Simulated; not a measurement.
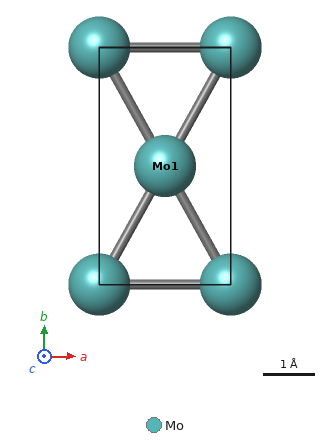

Figure 1. The structure as given in the input (ball-and-stick view of the cell 2 times as large as that of the calculation, set on its symmetry axes, along the c axis; atoms are numbered from 1 in the order of the input).

**Mo: a changed input and its effect**

System: Mo (1 atom in the cell).
Method of run A: DFT PBEsol, scalar-relativistic, plane waves, PAW, no spin polarisation.

The structure derives from a Materials Project entry. Text and figures count atoms from 1; the logs count them from 0 in places.

## Input file, run A
```yaml
crystal:
  lattice:
    - [2.6260899813, 0.0, 0.0]
    - [-1.3130449907, 2.3690214963, 0.0]
    - [0.0, 0.0, 2.5551807]
  atoms:
    - { symbol: Mo, position: [0.0, 0.0, 0.5] }
basis:
  ecutwfc: 420
kpoints:
  mp_grid: { grid: [18, 18, 18] }
hamiltonian:
  xc: pbesol
scf:
  occupations: { method: gaussian, width: 0.15 }
output:
  forces: true
  stress: true
  eigenvalues: true
```

Command:
```bash
dft run input.yaml --threads 1 --pin off --max-ram 2560MiB --backend cpu --events-out ev --progress --plain --runs-dir out
```

Hardware: 1 thread of AMD EPYC (Zen 5), 64 GiB of memory available, shared host.

## Output, shortened to warnings, some set-up lines, iterations and results (run A)
```
Basis set: ecut = 420 eV, 315 PW (Γ), exchange–correlation on 36×40×36 points (8 copies of the dense FFT grid, shifted against one another)
Symmetry: 8 space group operations
k-points: 910 of 5832
Initial density: superposition of atomic densities (neutral atoms: chi_scale 0, normalization atom), corrected by the library's trained network
[...]
SCF iter   1: F=—  HF=-4896.544836 eV  |F-HF|=—  |Δ(HF+E_count)|=         —  Δρ=8.84e-3  dr2=8.39e-3  ethr=1.77e-3  ⟨swp⟩=5.0  Hψ=56549  notcnv=0
SCF iter   2: F=—  HF=-4896.542159 eV  |F-HF|=—  |Δ(HF+E_count)|=   2.68e-3  Δρ=4.44e-3  dr2=2.07e-3  ethr=6.00e-5  ⟨swp⟩=1.3  Hψ=18223  notcnv=0
SCF iter   3: F=—  HF=-4896.541457 eV  |F-HF|=—  |Δ(HF+E_count)|=   7.01e-4  Δρ=4.60e-4  dr2=2.17e-5  ethr=1.48e-5  ⟨swp⟩=2.8  Hψ=15524  notcnv=0
SCF iter   4: F=—  HF=-4896.541457 eV  |F-HF|=—  |Δ(HF+E_count)|=   1.54e-7  Δρ=1.29e-4  dr2=2.44e-6  ethr=1.55e-7  ⟨swp⟩=2.0  Hψ=16105  notcnv=0
SCF iter   5: F=—  HF=-4896.541457 eV  |F-HF|=—  |Δ(HF+E_count)|=   4.68e-7  Δρ=4.94e-5  dr2=3.15e-7  ethr=1.74e-8  ⟨swp⟩=2.2  Hψ=14978  notcnv=0
SCF iter   6: F=-4896.541457 eV  HF=-4896.541457 eV  |F-HF|=7.12e-9  |Δ(HF+E_count)|=   8.84e-8  Δρ=8.85e-6  dr2=9.89e-9  ethr=7.14e-10  ⟨swp⟩=5.0  Hψ=45785  notcnv=0
SCF 1 converged in 6 iterations: F = -4896.541457 eV  dr2 = 9.89e-9
SCF converged after 6 iterations
Free energy (F): -4896.541457 eV
Harris-Foulkes:  -4896.541457 eV  (|F-HF|=7.12e-9)
Internal energy: -4896.532875 eV  (E = F + TS)
E sigma→0 (E₀):  -4896.537166 eV
Entropy (-TS):   -0.008581 eV (-8.581 meV/atom)
Fermi energy:    20.495434 eV
--- Per-component energies (eV) ---
  E_band       = -60.486862
  E_kinetic    = 443.522006
  E_local      = -834.017050  (includes V_loc(G=0)·N_el)
  E_nonlocal   = 146.632531
  E_hartree    = 279.170783
  E_xc         = -182.572072
  E_vxc        = -228.717639  (∫ρ·V_xc dr)
  E_paw        = -3144.595382  (= ΣΔE_a)
  E_vpaw       = -146.245620  (= ΣTr[D̂ρ^β])
  E_aug_tail   = 0.000039  (compensation charges beyond the density's cutoff)
  E_ewald      = -1604.883030
  E_core_change = 0.209299  (= ΣΔE_core)
  E_smearing   = -0.008581  (= −TS)
  E_closure    = 0.000000  (closes the sum)
  Σ components = -4896.541457   (vs F -4896.541457, Δ=0.00e0)
--- Forces (eV/Å), atoms counted from 1 ---
  atom   1  Mo     0.00000000     0.00000000     0.00000000
  max |Σ_I F_I| component: 0.00e0 eV/Å
--- Stress (GPa, compression-positive) ---
       11.149275      -0.000000       0.000000
       -0.000000      12.161726       0.000000
        0.000000       0.000000      -4.943646
  P = ⅓ Tr σ = 6.1225 GPa (61.225 kbar)
```

For run B the input was changed thus:
```diff
-    - [2.6260899813, 0.0, 0.0]
-    - [-1.3130449907, 2.3690214963, 0.0]
+    - [2.8175757091, 0.0, 0.0]
+    - [-1.4087878546, 2.3690214963, 0.0]
+  hubbard: { sites: [{ species: Mo, l: d, u_eff: 5.0 }], double_counting: amf }
```

Predict how the results change.

The total energies belong to different models, so their difference says nothing on which is more stable or more accurate. The pressure goes from 6.12 to −1.92 GPa. The volume per atom goes from 15.90 to 17.06 Å³. The SCF takes 10 iterations against 6. The plane waves at Γ go from 315 to 331. On the same kind of shared host run B took about 2.7 times as long. The two runs start from different initial densities, which also moves the count.

## Output, shortened to warnings, some set-up lines, iterations and results (run B)
```
Basis set: ecut = 420 eV, 331 PW (Γ), exchange–correlation on 40×40×36 points (8 copies of the dense FFT grid, shifted against one another)
Symmetry: 8 space group operations
k-points: 910 of 5832
Initial density: superposition of atomic densities (chi_scale 0.1, normalization cell)
[...]
SCF iter   1: F=—  HF=-4897.090748 eV  |F-HF|=—  |Δ(HF+E_count)|=         —  Δρ=9.46e-2  dr2=1.49e0  ethr=3.10e-3  ⟨swp⟩=5.0  Hψ=53339  notcnv=0
SCF iter   2: F=—  HF=-4896.803175 eV  |F-HF|=—  |Δ(HF+E_count)|=   2.88e-1  Δρ=5.30e-2  dr2=4.08e-1  ethr=3.10e-3  ⟨swp⟩=2.9  Hψ=24960  notcnv=0  defer=3
SCF iter   3: F=—  HF=-4896.781088 eV  |F-HF|=—  |Δ(HF+E_count)|=   2.21e-2  Δρ=9.39e-3  dr2=5.38e-3  ethr=2.91e-3  ⟨swp⟩=2.2  Hψ=16774  notcnv=0  defer=3
SCF iter   4: F=—  HF=-4896.799991 eV  |F-HF|=—  |Δ(HF+E_count)|=   1.89e-2  Δρ=2.96e-3  dr2=8.15e-4  ethr=3.84e-5  ⟨swp⟩=1.0  Hψ=17212  notcnv=0  defer=1
SCF iter   5: F=—  HF=-4896.802429 eV  |F-HF|=—  |Δ(HF+E_count)|=   2.44e-3  Δρ=8.57e-4  dr2=1.04e-4  ethr=5.82e-6  ⟨swp⟩=2.0  Hψ=15261  notcnv=0
SCF iter   6: F=—  HF=-4896.802455 eV  |F-HF|=—  |Δ(HF+E_count)|=   2.60e-5  Δρ=3.17e-4  dr2=7.47e-6  ethr=7.42e-7  ⟨swp⟩=2.4  Hψ=15443  notcnv=0
SCF iter   7: F=—  HF=-4896.802488 eV  |F-HF|=—  |Δ(HF+E_count)|=   3.24e-5  Δρ=1.90e-4  dr2=2.19e-6  ethr=5.34e-8  ⟨swp⟩=2.0  Hψ=15457  notcnv=0
SCF iter   8: F=—  HF=-4896.802508 eV  |F-HF|=—  |Δ(HF+E_count)|=   2.01e-5  Δρ=1.26e-4  dr2=1.65e-6  ethr=1.56e-8  ⟨swp⟩=3.0  Hψ=16866  notcnv=0
SCF iter   9: F=—  HF=-4896.802513 eV  |F-HF|=—  |Δ(HF+E_count)|=   4.86e-6  Δρ=5.11e-5  dr2=2.56e-7  ethr=1.18e-8  ⟨swp⟩=2.1  Hψ=15909  notcnv=0
SCF iter  10: F=-4896.802514 eV  HF=-4896.802514 eV  |F-HF|=7.42e-9  |Δ(HF+E_count)|=   9.24e-7  Δρ=1.88e-5  dr2=3.50e-8  ethr=7.14e-10  ⟨swp⟩=5.1  Hψ=47943  notcnv=0
SCF 1 converged in 10 iterations: F = -4896.802514 eV  dr2 = 3.50e-8
SCF converged after 10 iterations
Free energy (F): -4896.802514 eV
Harris-Foulkes:  -4896.802514 eV  (|F-HF|=7.42e-9)
Internal energy: -4896.792083 eV  (E = F + TS)
E sigma→0 (E₀):  -4896.797298 eV
Entropy (-TS):   -0.010430 eV (-10.430 meV/atom)
Fermi energy:    18.878743 eV
--- Per-component energies (eV) ---
  E_band       = -83.130413
  E_kinetic    = 440.819373
  E_local      = -882.773668  (includes V_loc(G=0)·N_el)
  E_nonlocal   = 145.955818
  E_hartree    = 293.539770
  E_xc         = -181.630074
  E_vxc        = -227.449152  (∫ρ·V_xc dr)
  E_hubbard    = -0.520760  (on-site DFT+U / exact-exchange correction)
  E_vhub       = -1.041480  (the Hubbard potential's part of the band-sum identity)
  E_paw        = -3144.255914  (= ΣΔE_a)
  E_vpaw       = -145.716528  (= ΣTr[D̂ρ^β])
  E_aug_tail   = 0.000036  (compensation charges beyond the density's cutoff)
  E_ewald      = -1568.135962
  E_core_change = 0.209299  (= ΣΔE_core)
  E_smearing   = -0.010430  (= −TS)
  E_closure    = 0.000000  (closes the sum)
  Σ components = -4896.802514   (vs F -4896.802514, Δ=0.00e0)
DFT+U double counting: amf (around mean field; hamiltonian.hubbard.double_counting)
--- Forces (eV/Å), atoms counted from 1 ---
  atom   1  Mo     0.00000000     0.00000000     0.00000000
  max |Σ_I F_I| component: 0.00e0 eV/Å
--- Stress (GPa, compression-positive) ---
       -8.822157       0.000000       0.000000
        0.000000     -11.831815       0.000000
        0.000000       0.000000      14.895178
  P = ⅓ Tr σ = -1.9196 GPa (-19.196 kbar)
Occupation matrices written to [file]
```

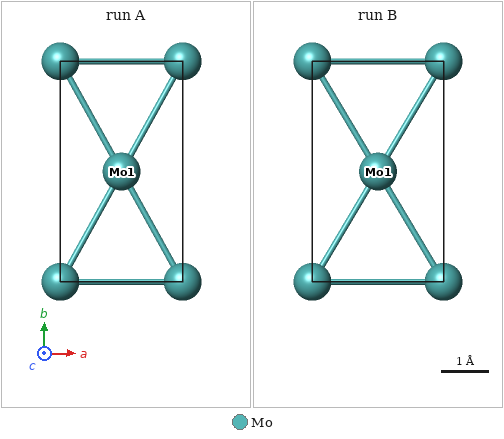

Figure 2. The two input geometries at one scale (ball-and-stick view of the cell 2 times as large as that of the calculation, set on its symmetry axes, along the c axis). The atoms keep their places relative to the cell (all moves are under 0.005 Å). The volume changes by +7.3 %, with a 2.626 → 2.818 Å (+7.3 %), b stays at 4.738 Å, c stays at 2.555 Å. Among the contacts that change: Mo1–Mo1 2.626 → 2.818 Å.

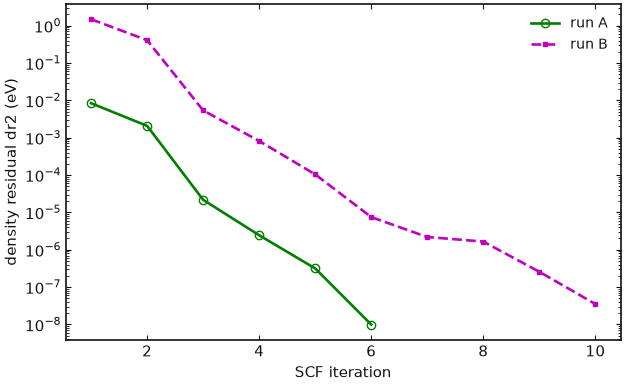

Figure 3. Convergence of the two runs: density residual dr2 against the SCF iteration. Run A takes 6 iterations in all, and run B takes 10.

## The two runs side by side

| quantity | run A | run B |
| --- | --- | --- |
| outcome | converged | converged |
| free energy per atom (eV) | −4896.5415 | −4896.8025 |
| energy per atom, smearing taken to zero (eV) | −4896.5372 | −4896.7973 |
| gap on the mesh (eV) | 0.00 | 0.00 |
| pressure (GPa) | 6.12 | −1.92 |
| volume per atom (Å³) | 15.90 | 17.06 |
| largest force (eV/Å) | 0.000 | 0.000 |
| SCF iterations | 6 | 10 |
| irreducible k-points | 910 | 910 |
| plane waves at Γ | 315 | 331 |
| wall time (shared host) | 2.9 s | 7.7 s |
